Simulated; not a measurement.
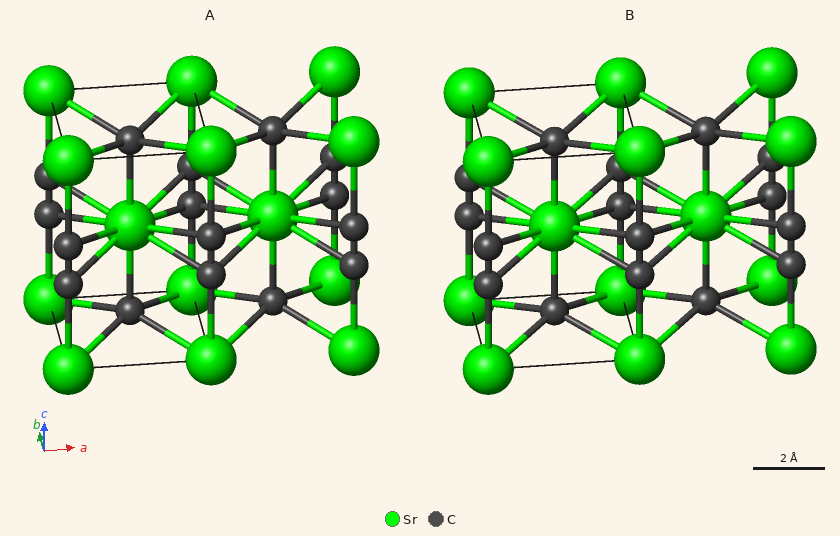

Two geometries of solid SrC$_{2}$ (set up in I4/mmm): one is the relaxed structure, the other was perturbed away from it. Style: ball-and-stick. Shown: the cell of the calculation, repeated 2 × 1 × 1 with one cell outlined, from a free direction.

All numbers below come from an electronic-structure code, DFT r2SCAN, scalar-relativistic, plane waves, PAW. (plane-wave cutoff 500 eV; k-point mesh 8 × 8 × 4; occupations gaussian; smearing width 0.02 eV; no spin polarisation)

> Which one is perturbed?

Structure B is the perturbed one. Uniaxial strain along a, +6.0 %, is applied. The b and c axes and the atoms are relaxed. Energy change: +15.5 meV per atom. Pressure: 0.0 GPa before, −1.4 GPa after. The principal stresses (compression positive) are −4.3 GPa along a and none across it. The volume changes by +3.7 %, with a 4.101 → 4.347 Å (+6.0 %), b 4.101 → 4.031 Å (−1.7 %), c 6.806 → 6.775 Å (−0.4 %). No atom moves by more than 0.005 Å relative to the cell. Some distances before and after: C–Sr 2.967 → 3.030 Å, C–Sr 2.776 → 2.761 Å. The space group (tolerance 0.01 Å) goes from I4/mmm (No. 139) to Immm (No. 71).

Wall time of the runs with 6 atoms in the input, where recorded: r2SCAN single point, 17 s; r2SCAN cell relaxation, 2.9 min. They ran on one thread of Arm Neoverse V1. Each time covers all that its run computed. The hosts were shared, so the times are rough. The program was a development build.
